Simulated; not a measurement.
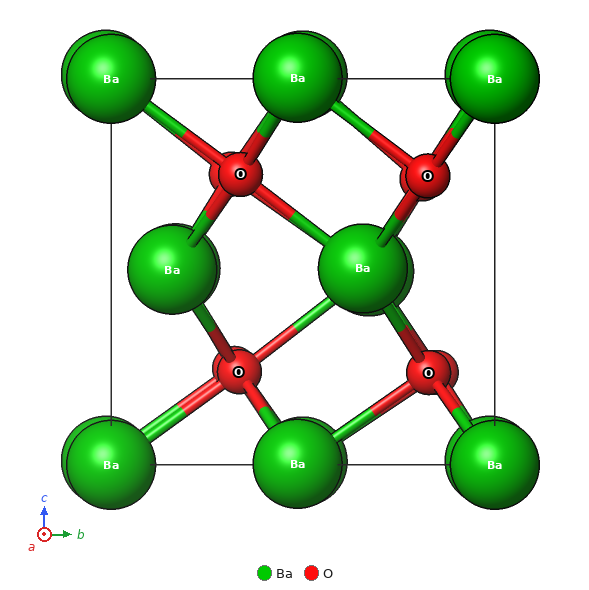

View along the a axis, drawn as a ball-and-stick model. Thin lines show the unit cell, with boundary atoms drawn in all their periodic places.

Unit-cell dimensions: a = 7.637 Å, b = 7.637 Å, c = 7.672 Å, α = 75.59°, β = 60.15°, γ = 60.00°.

The composition is BaO.

**What does the coordination shell of Ba look like?**

Each Ba has six O in a distorted trigonal prismatic arrangement at about 2.6 to 3.0 Å.

**How many neighbours does O have, and of what kind?**

Six Ba in a distorted octahedral arrangement at about 2.6 to 3.0 Å.

**How do the bonded atoms link up through the crystal?**

The bonds build a three-dimensional framework.

**Which higher symmetry does the arrangement come close to?**

It is a distorted form of a primitive hexagonal structure, space group P6_3/mmc (No. 194) within 0.45 Å: anti-NiAs type.

Its origin is a structure listed in the Materials Project. The cell is a frame of a molecular-dynamics run on it. The program was used for an electronic-structure calculation on it.
